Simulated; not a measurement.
## Ge2Mo: 5 runs along one coordinate

System: Ge2Mo (I4/mmm, 3 atoms in the cell).
Method: Kohn-Sham DFT of a periodic cell, LDA, built-in PAW, no spin polarisation.

The 5 runs differ only in the geometry, by an even scaling of the cell at fixed fractional positions. The structure derives from a Materials Project entry.

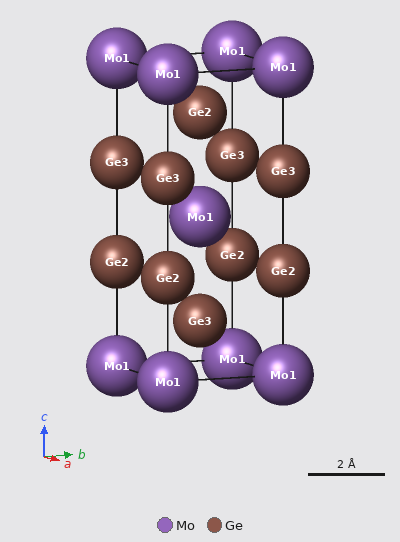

Figure 1. The structure of run 3 (spheres-only view of the cell 2 times as large as that of the calculation, set on its symmetry axes, seen slightly off an axis; atoms are numbered from 1 in the order of the input).

## Input of run 3
```yaml
crystal:
  lattice:
    - [-1.6600964644, 1.6600964644, 4.0931896642]
    - [1.6600964644, -1.6600964644, 4.0931896642]
    - [1.6600964644, 1.6600964644, -4.0931896642]
  atoms:
    - { symbol: Mo, position: [0.0, 0.0, 0.0] }
    - { symbol: Ge, position: [0.33832571, 0.33832571, 0.0] }
    - { symbol: Ge, position: [0.66167429, 0.66167429, 0.0] }
hamiltonian:
  xc: lda
  pseudopotentials: { kind: paw }
kpoints:
  mp_grid: { grid: [11, 11, 11] }
scf:
  occupations: { method: fermi_dirac, width: 0.05 }
output:
  forces: true
  stress: true
  eigenvalues: true
```

Command:
```bash
dft run input.yaml --threads 2 --pin off --max-ram 5632MiB --backend cpu --events-out ev --progress --plain --runs-dir out
```

Run 2 differs from it as follows:
```diff
-    - [-1.6600964644, 1.6600964644, 4.0931896642]
-    - [1.6600964644, -1.6600964644, 4.0931896642]
-    - [1.6600964644, 1.6600964644, -4.0931896642]
+    - [-1.6489545417, 1.6489545417, 4.0657177649]
+    - [1.6489545417, -1.6489545417, 4.0657177649]
+    - [1.6489545417, 1.6489545417, -4.0657177649]
```

## Results, with one run withheld

```tsv
run	volume per atom (Å³)	free energy per atom, from the lowest run given (meV)	pressure (GPa)
1	14.138	0.00	5.87
2	14.740	?	?
3	15.041	1.95	−5.87
4	15.341	15.91	−8.94
5	15.943	59.54	−14.09
```

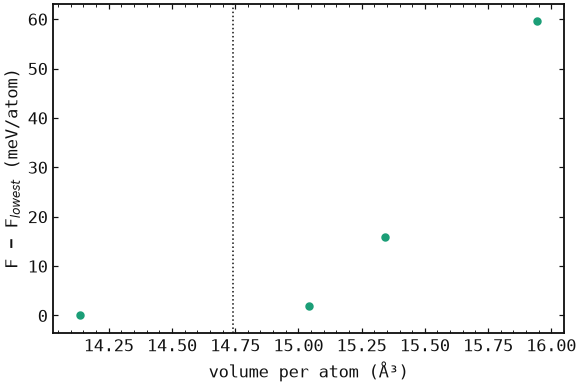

Figure 2. Free energy per atom of the runs given; the dotted line marks run 2.

Fit the runs given and predict run 2.

A quadratic polynomial in V^(−2/3) (the Birch–Murnaghan form), fitted to the 4 runs given, misses them by at most 0.09 meV per atom. With x = V^(−2/3) − 0.16375 Å⁻², it reads F = 3.9318 − 5469.7 x + 6.7691e+05 x² (meV per atom). At run 2 it gives −5.70 meV per atom, and the run itself gives −5.89. The slope of the fit gives a pressure −dF/dV of −2.36 GPa there, and the run prints −2.41 GPa. The fit has its minimum at 14.550 Å³ per atom, where V d²F/dV² gives 187 GPa. Cell shape and fractional positions are held, so this is the stiffness under even scaling; the relaxed bulk modulus wasn't computed.

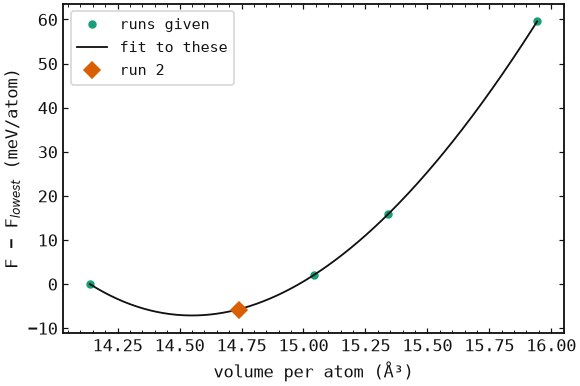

Figure 3. The fit and the withheld run.

## Output, shortened to warnings, some set-up lines, iterations and results (run 2)
```
Basis set: ecut = 420 eV, 865 PW (Γ), FFT grids on a1+a3, a2+a3, a3
Symmetry: 16 space group operations
k-points: 126 of 1331
Initial density: superposition of atomic densities (neutral atoms: chi_scale 0, normalization atom), corrected by the library's trained network
[...]
SCF iter   1: F=—  HF=-13275.005887 eV  |F-HF|=—  |Δ(HF+E_count)|=         —  Δρ=7.63e-3  dr2=1.85e-2  ethr=1.77e-3  ⟨swp⟩=5.8  Hψ=13178  notcnv=0
SCF iter   2: F=—  HF=-13275.002765 eV  |F-HF|=—  |Δ(HF+E_count)|=   3.12e-3  Δρ=3.63e-3  dr2=3.29e-3  ethr=4.40e-5  ⟨swp⟩=2.8  Hψ=6439  notcnv=0
SCF iter   3: F=—  HF=-13275.002082 eV  |F-HF|=—  |Δ(HF+E_count)|=   6.84e-4  Δρ=1.35e-3  dr2=5.21e-4  ethr=7.82e-6  ⟨swp⟩=1.3  Hψ=3274  notcnv=0
SCF iter   4: F=—  HF=-13275.001921 eV  |F-HF|=—  |Δ(HF+E_count)|=   1.61e-4  Δρ=3.32e-4  dr2=5.72e-5  ethr=1.24e-6  ⟨swp⟩=2.0  Hψ=5358  notcnv=0
SCF iter   5: F=—  HF=-13275.001894 eV  |F-HF|=—  |Δ(HF+E_count)|=   2.67e-5  Δρ=1.33e-4  dr2=5.05e-6  ethr=1.36e-7  ⟨swp⟩=2.0  Hψ=5343  notcnv=0
SCF iter   6: F=—  HF=-13275.001893 eV  |F-HF|=—  |Δ(HF+E_count)|=   1.40e-6  Δρ=1.83e-5  dr2=1.28e-7  ethr=1.20e-8  ⟨swp⟩=2.1  Hψ=4893  notcnv=0
SCF iter   7: F=-13275.001893 eV  HF=-13275.001893 eV  |F-HF|=1.31e-8  |Δ(HF+E_count)|=   5.56e-9  Δρ=5.14e-6  dr2=1.92e-8  ethr=2.38e-10  ⟨swp⟩=5.1  Hψ=10730  notcnv=0
SCF 1 converged in 7 iterations: F = -13275.001893 eV  dr2 = 1.92e-8
SCF converged after 7 iterations
Free energy (F): -13275.001893 eV
Harris-Foulkes:  -13275.001893 eV  (|F-HF|=1.31e-8)
Internal energy: -13274.995610 eV  (E = F + TS)
E sigma→0 (E₀):  -13274.998751 eV
Entropy (-TS):   -0.006283 eV (-2.094 meV/atom)
Fermi energy:    17.105647 eV
--- Per-component energies (eV) ---
  E_band       = -172.102430
  E_kinetic    = 671.687290
  E_local      = -4623.304267  (includes V_loc(G=0)·N_el)
  E_nonlocal   = 992.632352
  E_hartree    = 1966.662253
  E_xc         = -336.481751
  E_vxc        = -363.742889  (∫ρ·V_xc dr)
  E_paw        = -6973.050410  (= ΣΔE_a)
  E_vpaw       = -782.698728  (= ΣTr[D̂ρ^β])
  E_aug_tail   = 0.000693  (compensation charges beyond the density's cutoff)
  E_ewald      = -4977.431238
  E_core_change = 4.289469  (= ΣΔE_core)
  E_smearing   = -0.006283  (= −TS)
  E_closure    = -0.000000  (closes the sum)
  Σ components = -13275.001893   (vs F -13275.001893, Δ=0.00e0)
--- Forces (eV/Å), atoms counted from 1 ---
  atom   1  Mo    -0.00000000     0.00000000    -0.00000000
  atom   2  Ge    -0.00000000    -0.00000000    -0.04993065
  atom   3  Ge     0.00000000     0.00000000     0.04993065
  max |Σ_I F_I| component: 6.94e-18 eV/Å
--- Stress (GPa, compression-positive) ---
       -3.040540      -0.000000       0.000000
       -0.000000      -3.040540       0.000000
        0.000000       0.000000      -1.143623
  P = ⅓ Tr σ = -2.4082 GPa (-24.082 kbar)
```
